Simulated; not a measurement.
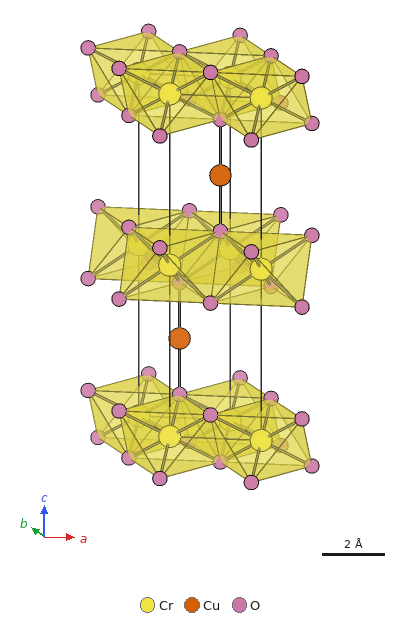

Fig. 1: The structure as given in the input (polyhedral view of the cell of the calculation, seen slightly off an axis; polyhedra are completed across the faces of the cell).

# CrCuO$_{2}$: geometry relaxation (part 1 of 2)

CrCuO$_{2}$ (8 atoms in the cell), computed with DFT PBE+U, scalar-relativistic, plane waves, PAW, Ueff = 3.7 eV on Cr d; Ueff = 4 eV on Cu d, spin-polarised.

The structure derives from an entry of the Crystallography Open Database. Figures and captions count atoms from 1; the log counts them from 0 in places.

Log
```
Warning: checkpoint.read: spin seed differs: saved 691efeccc4ce…, current d3ce5e788129…; the loaded state replaces the seed-built initial guess (but the starting_ns of a DFT+U solve that opens without the state's occupation matrices), so the run may converge into the producing seed's basin, or, where the symmetry group that follows from this deck's starting moments and starting_ns does not hold the saved magnetisation, lose that magnetisation at its first build. Where atoms have moved since the state was saved, this difference can also decide whether moments are moved with them. A self-consistent run of this deck without the state starts from its starting moments and, under a DFT+U term, its starting_ns
Cr: projections on atomic orbitals take those of the free atom [Ne] 3s2 3p6 3d5 4s1, of charge +0.00 (hamiltonian.pseudopotentials.projection_atoms); the dataset's partial waves leave at most 7.0e-7 of an orbital's norm unspanned inside its sphere
Cu: projections on atomic orbitals take those of the free atom [Ne] 3s2 3p6 3d10 4s1, of charge +0.00 (hamiltonian.pseudopotentials.projection_atoms); the dataset's partial waves leave at most 2.0e-6 of an orbital's norm unspanned inside its sphere
O: projections on atomic orbitals take those of the free atom [He] 2s2 2p4, of charge +0.00 (hamiltonian.pseudopotentials.projection_atoms); the dataset's partial waves leave at most 1.9e-8 of an orbital's norm unspanned inside its sphere
Engine: dft, x86_64-unknown-linux-gnu
Pseudopotentials: kind: paw
Pseudopotential: Cr, paw, valence charge 14, recommended cutoff 420 eV (normal), Cr.paw
Pseudopotential: Cu, paw, valence charge 19, recommended cutoff 420 eV (normal), Cu.paw
Pseudopotential: O, paw, valence charge 6, recommended cutoff 420 eV (normal), O.paw
Functional definition: PBE
  parameter kappa = 0.804
  parameter beta = 0.06672455060314922
  exchange = pbe_x(kappa = kappa, mu = beta*pi^2/3)
  correlation = pbe_c(beta = beta)
Crystal: 8 atoms, lattice volume = 92.002 Å³
Basis set: ecut = 420 eV, 1791 PW (Γ), exchange–correlation on 48×48×160 points (8 copies of the dense FFT grid, shifted against one another)
Bands: 58, of which v1, the nominal top of the filled ones, is band 45 counted from 1 (44 counted from 0)
Symmetry: 24 space group operations
Space group: P63/mmc (ITA 194), of the structure as read, at distance tolerance 4.5e-5 Å
Magnetic group: BNS 194.263 (UNI 1493), of the structure as read, at distance tolerance 4.5e-5 Å
k-points: 20 of 128
Non-local potential: Cr, projectors of the file, l = 0: 3, l = 1: 2, l = 2: 3, l = 3: 1
Non-local potential: Cu, projectors of the file, l = 0: 3, l = 1: 2, l = 2: 3, l = 3: 1
Non-local potential: O, projectors of the file, l = 0: 2, l = 1: 2, l = 2: 1
PAW form: soft (Blöchl's): semilocal exchange-correlation on the pseudo side does not see the compensation charge
PAW one-centre angular grid: Cr, 590 points (default); XC on 64 Gauss nodes
PAW one-centre angular grid: Cu, 590 points (default); XC on 64 Gauss nodes
PAW one-centre angular grid: O, 110 points (default); XC on 64 Gauss nodes
Initial density: read from a saved state, or passed on in memory by an earlier SCF of this step, an earlier step, the calling program or the single point that the run made first
Starting moments: Σ|m| = 5.66 μB on 4 of 8 sites; this step starts from the density that it was given
Initial wavefunctions: pseudopotential atomic-orbital guess
Functional: x = pbe(κ = 0.804, μ = 0.2195149727645171), c = pbe(β = 0.06672455060314922)
iter 1 solved again at ethr=1.08e-7 eV; its pass at ethr=3.10e-3 eV (dr2=9.68e-5 eV) is discarded
SCF iter   1: F=—  HF=-22271.925851 eV  |F-HF|=—  |Δ(HF+E_count)|=         —  Δρ=2.33e-6 (↑2.33e-6 ↓1.12e-6)  dr2=4.60e-9  dr2_m=1.08e-9  M=6.000 μB ∫|m|=6.483 μB  β_m=0.30  ethr=1.08e-7  ⟨swp⟩=3.1  Hψ=13720  notcnv=0
eigensolver tolerance schedule: the retry pair's looser diagonalisation over-reported the residual by 21033.92 of it (diagonalisation noise at 2.71 of the residual, at the tolerance the schedule requests for it); recorded, not acted on — ethr = c·dr2/N_el stays at c = 1.0e-1
preconditioner: auto → Resta (q_TF=auto, 2.718 Å⁻¹)  ε∞=8.4  [insulator: Δε(μ)=2.101 eV  Ē_g=10.804 eV  σ=0.050 eV  W_gap=1.00  n_scr=38 (ndim 8)  ℏωp=29.5 eV  f_vac=0.021  D(μ)=0.00/eV (n_scr^D=0)  ε∞_Penn≈8.4]
spin=Collinear: Resta preconditioning applied to the charge; magnetization (m = ρ↑ − ρ↓) channel mixes plain (no charge-response kernel on spin).
SCF iter   2: F=-22271.925851 eV  HF=-22271.925851 eV  |F-HF|=7.64e-10  |Δ(HF+E_count)|=   2.65e-8  Δρ=1.63e-6 (↑1.63e-6 ↓3.45e-7)  dr2=9.56e-10  dr2_m=6.66e-10  M=6.000 μB ∫|m|=6.483 μB  ethr=5.12e-12  ⟨swp⟩=6.5  Hψ=7708  notcnv=0
SCF 1 converged in 2 iterations: F = -22271.925851 eV  dr2 = 9.56e-10
  greatest PAW one-centre occupation: 1.000 electrons in one spin orbital (limit 2), on the Cu atom at site 3 (counted from 0), in its partial waves of l = 0
relax step   1: F+E_penalty+E_count = -22271.92585107 eV  Δ(F+E_penalty+E_count) = +0.000e0 eV  max|allowed force component| = 2.246e-2 eV/Å  Δτ_max = 0.0000 Å  P = -0.249 GPa  Ω = 92.002 Å³  fix = [volume]  reactions: volume -0.249 GPa  (2 SCF iters, dr2 threshold 1.00e-7 eV, accepted)
Initial density: handed on by an earlier stage of this run
Initial wavefunctions: those handed on with the density
iter 1 solved again at ethr=2.24e-9 eV; its pass at ethr=3.10e-3 eV (dr2=2.02e-6 eV) is discarded
SCF iter   1: F=—  HF=-22271.925908 eV  |F-HF|=—  |Δ(HF+E_count)|=         —  Δρ=3.82e-5 (↑3.82e-5 ↓3.01e-5)  dr2=2.12e-6  dr2_m=2.76e-7  M=6.000 μB ∫|m|=6.483 μB  β_m=0.30  ethr=2.24e-9  ⟨swp⟩=2.7  Hψ=9205  notcnv=0
preconditioner: auto → Resta (q_TF=auto, 2.718 Å⁻¹)  ε∞=8.4  [insulator: Δε(μ)=2.099 eV  Ē_g=10.805 eV  σ=0.050 eV  W_gap=1.00  n_scr=38 (ndim 8)  ℏωp=29.5 eV  f_vac=0.021  D(μ)=0.00/eV (n_scr^D=0)  ε∞_Penn≈8.4]
spin=Collinear: Resta preconditioning applied to the charge; magnetization (m = ρ↑ − ρ↓) channel mixes plain (no charge-response kernel on spin).
SCF iter   2: F=—  HF=-22271.925909 eV  |F-HF|=—  |Δ(HF+E_count)|=   3.21e-7  Δρ=2.51e-5 (↑2.51e-5 ↓1.70e-5)  dr2=5.95e-7  dr2_m=1.60e-7  M=6.000 μB ∫|m|=6.483 μB  β_m=0.48  ethr=2.24e-9  ⟨swp⟩=1.7  Hψ=2630  notcnv=0
SCF iter   3: F=—  HF=-22271.925909 eV  |F-HF|=—  |Δ(HF+E_count)|=   5.14e-7  Δρ=1.32e-5 (↑1.32e-5 ↓1.04e-5)  dr2=2.46e-7  dr2_m=2.99e-8  M=6.000 μB ∫|m|=6.484 μB  β_m=0.55  ethr=6.61e-10  ⟨swp⟩=2.3  Hψ=3367  notcnv=0
SCF iter   4: F=-22271.925909 eV  HF=-22271.925909 eV  |F-HF|=1.09e-7  |Δ(HF+E_count)|=   1.20e-7  Δρ=7.74e-6 (↑7.74e-6 ↓6.34e-6)  dr2=9.62e-8  dr2_m=4.61e-9  M=6.000 μB ∫|m|=6.484 μB  ethr=1.56e-10  ⟨swp⟩=4.2  Hψ=6857  notcnv=0
SCF 2 converged in 4 iterations: F = -22271.925909 eV  dr2 = 9.62e-8
relax step   2: F+E_penalty+E_count = -22271.92590906 eV  Δ(F+E_penalty+E_count) = -5.799e-5 eV  max|allowed force component| = 1.635e-2 eV/Å  Δτ_max = 0.0000 Å  P = -0.230 GPa  Ω = 92.002 Å³  energy of the carried Pulay correction = +4.691e-16 eV  fix = [volume]  reactions: volume -0.230 GPa  (4 SCF iters, dr2 threshold 1.40e-7 eV, accepted)
iter 1 solved again at ethr=3.47e-9 eV; its pass at ethr=3.10e-3 eV (dr2=3.12e-6 eV) is discarded
SCF iter   1: F=—  HF=-22271.925944 eV  |F-HF|=—  |Δ(HF+E_count)|=         —  Δρ=4.76e-5 (↑4.76e-5 ↓4.22e-5)  dr2=3.17e-6  dr2_m=4.32e-7  M=6.000 μB ∫|m|=6.484 μB  β_m=0.30  ethr=3.47e-9  ⟨swp⟩=2.6  Hψ=9176  notcnv=0
preconditioner: auto → Resta (q_TF=auto, 2.718 Å⁻¹)  ε∞=8.4  [insulator: Δε(μ)=2.097 eV  Ē_g=10.805 eV  σ=0.050 eV  W_gap=1.00  n_scr=38 (ndim 8)  ℏωp=29.5 eV  f_vac=0.021  D(μ)=0.00/eV (n_scr^D=0)  ε∞_Penn≈8.4]
spin=Collinear: Resta preconditioning applied to the charge; magnetization (m = ρ↑ − ρ↓) channel mixes plain (no charge-response kernel on spin).
SCF iter   2: F=—  HF=-22271.925944 eV  |F-HF|=—  |Δ(HF+E_count)|=   3.77e-7  Δρ=3.13e-5 (↑3.13e-5 ↓2.42e-5)  dr2=9.11e-7  dr2_m=2.66e-7  M=6.000 μB ∫|m|=6.484 μB  β_m=0.49  ethr=3.47e-9  ⟨swp⟩=1.5  Hψ=2745  notcnv=0
SCF iter   3: F=—  HF=-22271.925945 eV  |F-HF|=—  |Δ(HF+E_count)|=   6.02e-7  Δρ=1.73e-5 (↑1.73e-5 ↓1.64e-5)  dr2=5.00e-7  dr2_m=4.31e-8  M=6.000 μB ∫|m|=6.485 μB  β_m=0.51  ethr=1.01e-9  ⟨swp⟩=2.4  Hψ=3581  notcnv=0
SCF iter   4: F=—  HF=-22271.925945 eV  |F-HF|=—  |Δ(HF+E_count)|=   3.63e-8  Δρ=7.64e-6 (↑7.64e-6 ↓6.94e-6)  dr2=1.18e-7  dr2_m=6.16e-9  M=6.000 μB ∫|m|=6.485 μB  β_m=0.45  ethr=5.55e-10  ⟨swp⟩=2.0  Hψ=3970  notcnv=0
SCF iter   5: F=-22271.925945 eV  HF=-22271.925945 eV  |F-HF|=6.26e-10  |Δ(HF+E_count)|=   1.36e-8  Δρ=3.96e-6 (↑3.96e-6 ↓2.22e-6)  dr2=1.71e-8  dr2_m=4.91e-9  M=6.000 μB ∫|m|=6.485 μB  ethr=5.23e-11  ⟨swp⟩=3.4  Hψ=6133  notcnv=0
SCF 3 converged in 5 iterations: F = -22271.925945 eV  dr2 = 1.71e-8
relax step   3: F+E_penalty+E_count = -22271.92594511 eV  Δ(F+E_penalty+E_count) = -3.606e-5 eV  max|allowed force component| = 5.915e-4 eV/Å  Δτ_max = 0.0004 Å  P = -0.216 GPa  Ω = 92.002 Å³  energy of the carried Pulay correction = +9.500e-15 eV  fix = [volume]  reactions: volume -0.216 GPa  (5 SCF iters, dr2 threshold 4.70e-8 eV, accepted)
Initial wavefunctions: pseudopotential atomic-orbital guess (no wavefunctions were taken with the density)
iter 1 solved again at ethr=1.07e-7 eV; its pass at ethr=3.10e-3 eV (dr2=9.66e-5 eV) is discarded
SCF iter   1: F=—  HF=-22271.925917 eV  |F-HF|=—  |Δ(HF+E_count)|=         —  Δρ=5.93e-6 (↑5.93e-6 ↓4.30e-6)  dr2=2.30e-8  dr2_m=5.11e-9  M=6.000 μB ∫|m|=6.485 μB  β_m=0.30  ethr=1.07e-7  ⟨swp⟩=3.2  Hψ=13639  notcnv=0
eigensolver tolerance schedule: the retry pair's looser diagonalisation over-reported the residual by 4191.96 of it (diagonalisation noise at 0.17 of the residual, at the tolerance the schedule requests for it); recorded, not acted on — ethr = c·dr2/N_el stays at c = 1.0e-1
preconditioner: auto → Resta (q_TF=auto, 2.718 Å⁻¹)  ε∞=8.4  [insulator: Δε(μ)=2.096 eV  Ē_g=10.805 eV  σ=0.050 eV  W_gap=1.00  n_scr=38 (ndim 8)  ℏωp=29.5 eV  f_vac=0.021  D(μ)=0.00/eV (n_scr^D=0)  ε∞_Penn≈8.4]
spin=Collinear: Resta preconditioning applied to the charge; magnetization (m = ρ↑ − ρ↓) channel mixes plain (no charge-response kernel on spin).
SCF iter   2: F=—  HF=-22271.925916 eV  |F-HF|=—  |Δ(HF+E_count)|=   1.55e-6  Δρ=4.38e-6 (↑4.38e-6 ↓3.32e-6)  dr2=1.35e-8  dr2_m=3.85e-9  M=6.000 μB ∫|m|=6.485 μB  β_m=0.65  ethr=2.56e-11  ⟨swp⟩=2.5  Hψ=4147  notcnv=0
SCF iter   3: F=—  HF=-22271.925916 eV  |F-HF|=—  |Δ(HF+E_count)|=   2.49e-8  Δρ=2.25e-6 (↑2.25e-6 ↓1.58e-6)  dr2=9.30e-9  dr2_m=3.08e-10  M=6.000 μB ∫|m|=6.485 μB  β_m=0.56  ethr=1.50e-11  ⟨swp⟩=2.2  Hψ=3611  notcnv=0
SCF iter   4: F=—  HF=-22271.925916 eV  |F-HF|=—  |Δ(HF+E_count)|=   2.08e-9  Δρ=9.90e-7 (↑9.90e-7 ↓8.53e-7)  dr2=1.07e-9  dr2_m=2.10e-11  M=6.000 μB ∫|m|=6.485 μB  β_m=0.57  ethr=1.03e-11  ⟨swp⟩=2.2  Hψ=3375  notcnv=0
SCF iter   5: F=-22271.925916 eV  HF=-22271.925916 eV  |F-HF|=9.46e-11  |Δ(HF+E_count)|=  5.46e-10  Δρ=3.34e-7 (↑3.34e-7 ↓3.15e-7)  dr2=1.35e-10  dr2_m=1.44e-11  M=6.000 μB ∫|m|=6.485 μB  ethr=1.00e-12  ⟨swp⟩=2.3  Hψ=7421  notcnv=0
SCF 4 converged in 5 iterations: F = -22271.925916 eV  dr2 = 1.35e-10
relax step   4: F+E_penalty+E_count = -22271.92591569 eV  Δ(F+E_penalty+E_count) = +2.942e-5 eV  max|allowed force component| = 6.169e-4 eV/Å  Δτ_max = 0.0000 Å  P = -0.216 GPa  Ω = 92.002 Å³  fix = [volume]  reactions: volume -0.216 GPa  stress off target by 1.90e-2 GPa on what of the cell is left free  SCF on the basis re-selected at this cell (its energy is not comparable with the rows above)  (5 SCF iters)
```

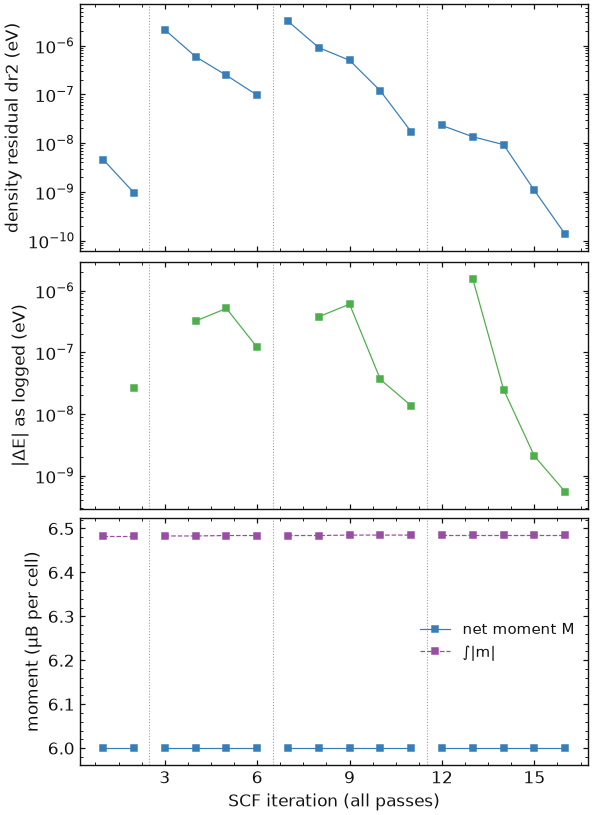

Fig. 2: Convergence of the self-consistent field: density residual dr2, size of the energy change and magnetic moment against the SCF iteration. The dotted lines part the SCF passes of the relaxation: geometry steps, rejected trials and re-solves on a re-selected basis. The passes take 2, 4, 5 and 5 iterations. The net moment stays at 6.0 μB per cell.

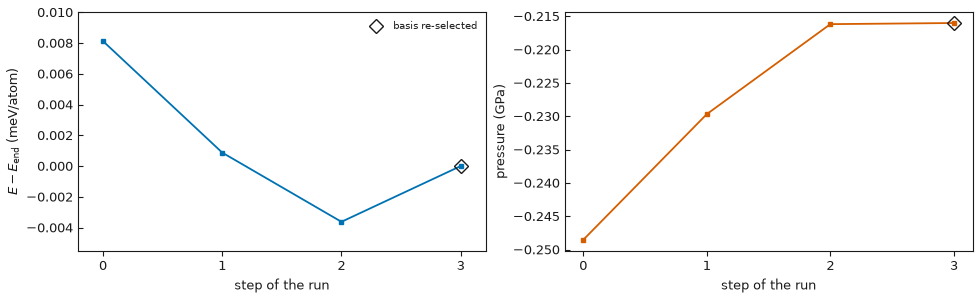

Fig. 3: Progress of the relaxation, step by step (the first geometry is step 0 here and step 1 in the log). No atom moves by more than 0.005 Å relative to the cell. The space group stays P6_3/mmc (No. 194). The energy falls by next to nothing (0.0 meV per atom) in 2 geometry steps. The largest force component goes from 0.022 to 0.00062 eV/Å. Pressure: −0.25 GPa at the start and −0.22 GPa at the end. A last SCF at the same geometry on a re-selected plane-wave basis shifts the energy by +0.0 meV per atom. (Atoms are counted from 1 in the order of the input.)

```
basis re-selected at this cell: Δ(F+E_penalty+E_count) = +2.942e-5 eV, ΔP = +0.000 GPa vs the last step (what re-selecting the basis moved, of the pressure what is left beyond the Pulay correction that the steps carried, after the strain that the cell walked since its last selection, with what the two solves' SCF thresholds leave and, on support functions, any second-order correction that the steps lacked; it is no measure of the basis error at this ecutwfc). This SCF's stress stands 1.90e-2 GPa from its target on what of the cell is left free (relax.cell.stress_tol is 1.00e-1 GPa) and its largest allowed force component is 6.17e-4 eV/Å (relax.f_tol is 1.00e-2 eV/Å): within both
SCF converged after 5 iterations
Magnetization: 6.0000 μB (48.0000 up, 42.0000 down)
Absolute magnetization: 6.4864 μB (∫|ρ↑−ρ↓|, with the PAW one-centre terms)
Spin contamination: 0.0722 ħ² per cell (⟨S²⟩ above its minimum at these occupations)
Per-site moments (μB) at R_I (Å): [(2.529703021961185, 0.8325913715026302), (2.5297030219611862, 0.8325913715026302), (-0.004735264876369053, 0.7744624017206951), (-0.004735264876369311, 0.7744624017206952), (-0.04758829979525139, 0.7744624017206951), (-0.04758829979525139, 0.7744624017206952), (-0.04758829979525124, 0.7744624017206957), (-0.047588299795251074, 0.774462401720696)]
Free energy (F): -22271.925916 eV
Harris-Foulkes:  -22271.925916 eV  (|F-HF|=9.46e-11)
Internal energy: -22271.925916 eV  (E = F + TS)
E sigma→0 (E₀):  -22271.925916 eV
Fermi energy:    11.059609 eV
```

Timing: the PBE+U fixed-volume relaxation behind this (8 atoms in its input) took 8.3 s of wall time on 4 threads of Intel Xeon 6975P-C (Granite Rapids), with a peak memory of 0.69 GiB. Command: `dft run input.yaml --threads 4 --pin off --max-ram 10240MiB --backend cpu --events-out ev --progress --plain --runs-dir out`. The host was shared, so the time is rough. The program was a development build.
